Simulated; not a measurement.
Consider Ni.

```
Ni
1.0
     3.42255    0.00000    0.00000
     0.00000    3.42255    0.00000
     0.00000    0.00000    3.42255
Ni
4
Cartesian
  0.0000 0.0000 0.0000
  1.7113 1.7113 0.0000
  1.7113 0.0000 1.7113
  0.0000 1.7113 1.7113
```

Space group Fm-3m; spin-polarised.

These are results of DFT LDA, scalar-relativistic, plane waves, PAW, not measurements.

**Predict the valence pseudo-density, electron localisation function and spin density between the atoms.**

Ni–Ni (2.42 Å): ρ at the midpoint is about 0.37 e/Å³; the ELF is about 0.25 at the midpoint: no shared electron pair shows on this line.
The largest spin moments sit on Ni: +0.6 μB (×4) in one cell of 4 atoms: parallel main moments, as they must be, since the calculation's own cell holds one magnetic site. The cell of the calculation (1 atoms) carries 0.6 μB of net spin moment.

**Does the calculation make it a metal, or give it a gap?**

It is metallic or semimetallic at this level of theory: no gap opens.

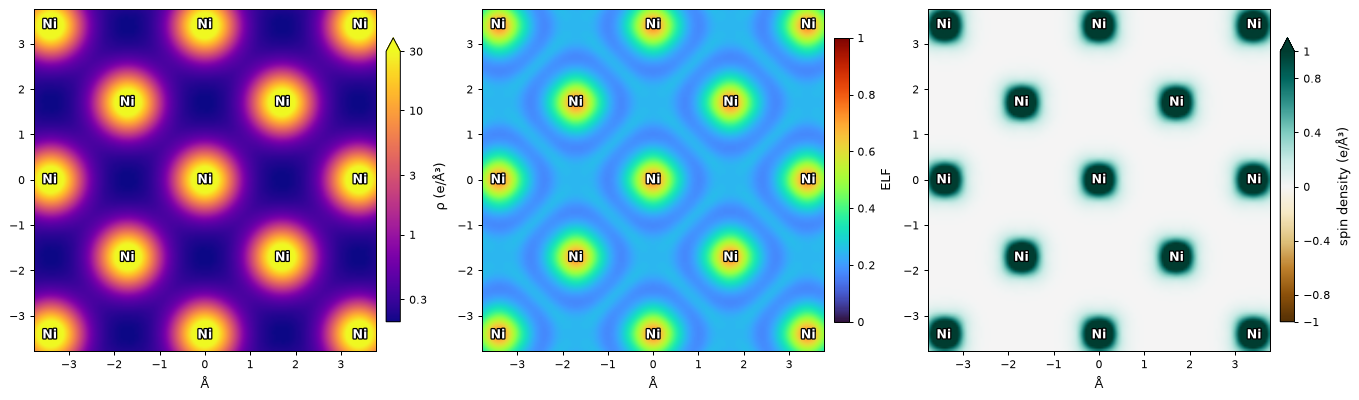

Computed valence pseudo-density, electron localisation function and spin density on the (001) plane of the conventional cell, in this order. 

Core electrons are frozen (PAW), and the valence fields are smoothed inside the atomic spheres.

Time and hardware: the LDA cell relaxation behind this took 47 s (wall time) on one thread of Intel Xeon Platinum 8488C (Sapphire Rapids), with a peak memory of 0.47 GiB. Command: `dft run input.yaml --threads 1 --pin off --max-ram 3072MiB --backend cpu --events-out ev --progress --plain --runs-dir out`. The host was shared, and the program was a development build.
